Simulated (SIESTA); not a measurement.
## Energy of TaAl3 along an even scaling of the cell

System: TaAl3 (4 atoms in the cell).
Method: Kohn-Sham DFT of a periodic cell, PBEsol, PseudoDojo 0.4 standard, converted to PSML, no spin polarisation (SIESTA 5.4.2).

The 7 runs differ only in the geometry, by an even scaling of the cell at fixed fractional positions. The structure derives from an entry of the Crystallography Open Database.

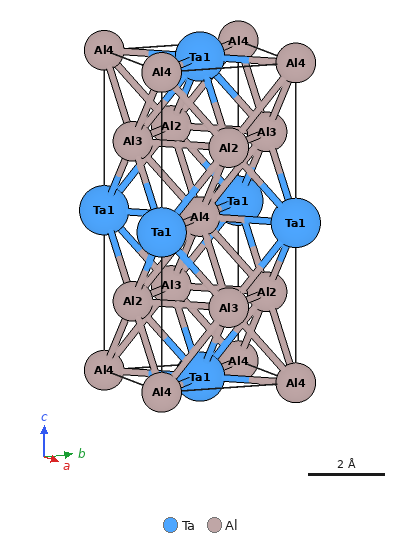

Figure 1. The structure of run 4 (ball-and-stick view of the cell 2 times as large as that of the calculation, set on its symmetry axes, seen slightly off an axis; atoms are numbered from 1 in the order of the input).

### Input of run 4
```
SystemName                      TaAl3
SystemLabel                     TaAl3
NumberOfSpecies                 2
NumberOfAtoms                   4
%block ChemicalSpeciesLabel
  1  73 Ta
  2  13 Al
%endblock ChemicalSpeciesLabel

LatticeConstant                 1.0 Ang
%block LatticeVectors
    -1.9206000000     1.9206000000     4.2701000000
     1.9206000000    -1.9206000000     4.2701000000
     1.9206000000     1.9206000000    -4.2701000000
%endblock LatticeVectors
AtomicCoordinatesFormat         Fractional
%block AtomicCoordinatesAndAtomicSpecies
     0.5000000000     0.5000000000     0.0000000000  1  Ta
     0.2500000000     0.7500000000     0.5000000000  2  Al
     0.7500000000     0.2500000000     0.5000000000  2  Al
     0.0000000000     0.0000000000     0.0000000000  2  Al
%endblock AtomicCoordinatesAndAtomicSpecies

%block kgrid.MonkhorstPack
   10   0   0  0.0
    0  10   0  0.0
    0   0  10  0.0
%endblock kgrid.MonkhorstPack
XC.Functional                   GGA
XC.Authors                      PBEsol
PAO.BasisSize                   DZP
PAO.EnergyShift                 0.003 Ry
Mesh.Cutoff                     800 Ry
OccupationFunction              FD
ElectronicTemperature           0.05 eV
MaxSCFIterations                120
SCF.MustConverge                false
SCF.Mixer.Method                Pulay
SCF.Mixer.Weight                0.25
SCF.Mixer.History               8
SCF.DM.Tolerance                5.0e-05
SCF.H.Tolerance                 1.0e-03 eV
WriteForces                     true
Charge.Mulliken                 end
%block PAO.Basis
  Ta 5
  n=5 0 2
    3.138 0.000
  n=6 0 2
    7.687 0.000
  n=5 1 2
    3.782 0.000
  n=6 1 1
    7.687
  n=5 2 2
    7.138 0.000
%endblock PAO.Basis
```

Command:
```bash
siesta < TaAl3.fdf > TaAl3.out 2>&1
```

Run 2 differs from it as follows:
```diff
-    -1.9206000000     1.9206000000     4.2701000000
-     1.9206000000    -1.9206000000     4.2701000000
-     1.9206000000     1.9206000000    -4.2701000000
+    -1.8946427640     1.8946427640     4.2123888714
+     1.8946427640    -1.8946427640     4.2123888714
+     1.8946427640     1.8946427640    -4.2123888714
```

### Results, with one run withheld

```tsv
run	volume per atom (Å³)	free energy per atom, from the lowest run given (meV)	pressure (GPa)
1	14.806	17.84	7.95
2	15.121	?	?
3	15.436	0.00	1.37
4	15.751	0.14	−1.43
5	16.066	5.54	−3.97
6	16.381	15.64	−6.25
7	16.696	29.99	−8.28
```

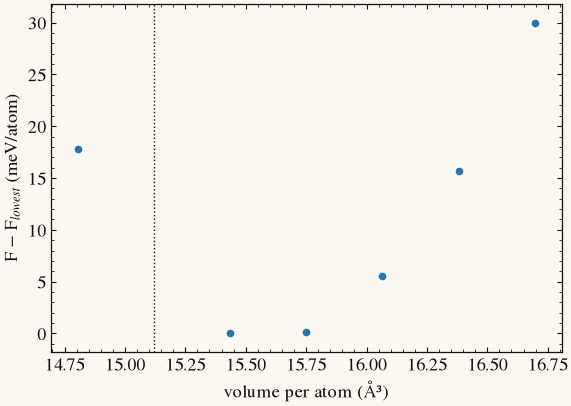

Figure 2. Free energy per atom of the runs given; the dotted line marks run 2.

What should run 2 give?

A cubic polynomial in V^(−2/3) (the Birch–Murnaghan form), fitted to the 6 runs given, misses them by at most 0.01 meV per atom. With x = V^(−2/3) − 0.15858 Å⁻², it reads F = 1.0978 − 2018.1 x + 5.9137e+05 x² + 4.5942e+05 x³ (meV per atom). At run 2 it gives 5.68 meV per atom, and the run itself gives 5.69. The slope of the fit gives a pressure −dF/dV of 4.48 GPa there, and the run prints 4.50 GPa. The fit has its minimum at 15.584 Å³ per atom, where V d²F/dV² gives 139 GPa. Cell shape and fractional positions are held, so this is the stiffness under even scaling; the relaxed bulk modulus wasn't computed.

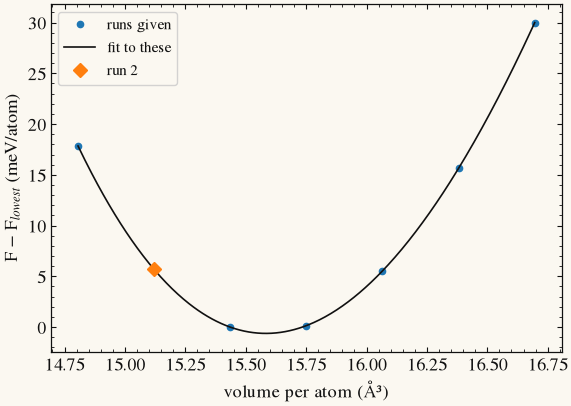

Figure 3. The fit and the withheld run.

### Some lines of the output (run 2)
```
[...]
outcell: Cell volume (Ang**3)        :     60.4844
stepf: Fermi-Dirac step function
siesta: Etot    =     -1958.755928
siesta: FreeEng =     -1958.763686
        iscf     Eharris(eV)        E_KS(eV)     FreeEng(eV)     dDmax    Ef(eV) dHmax(eV)
siesta: E_KS(eV) =            -1961.1465
siesta: E_KS - E_eggbox =     -1961.1465
siesta: Etot    =     -1961.146453
siesta: FreeEng =     -1961.151757
siesta:         Fermi =      -5.991562
siesta: Cell volume =         60.484364 Ang**3
    Orbital volume contribution        =           6.739784 eV
```

Notes: Points of doubt noted for this run: mulliken charges of long orbitals. Spin–orbit coupling is left out, which matters for Ta. With a small basis of atomic orbitals these values can differ much from converged plane-wave results.

Time and hardware: 7 timed runs behind this (PBEsol single point; inputs of 4 atoms) took 3.9 to 4.7 min of wall time each (median 4.2 min), on one thread of Intel Xeon 6975P-C (Granite Rapids). Launch command of the longest: `siesta TaAl3.fdf > TaAl3.out 2>&1`. The hosts were shared with other jobs, which can slow a run.
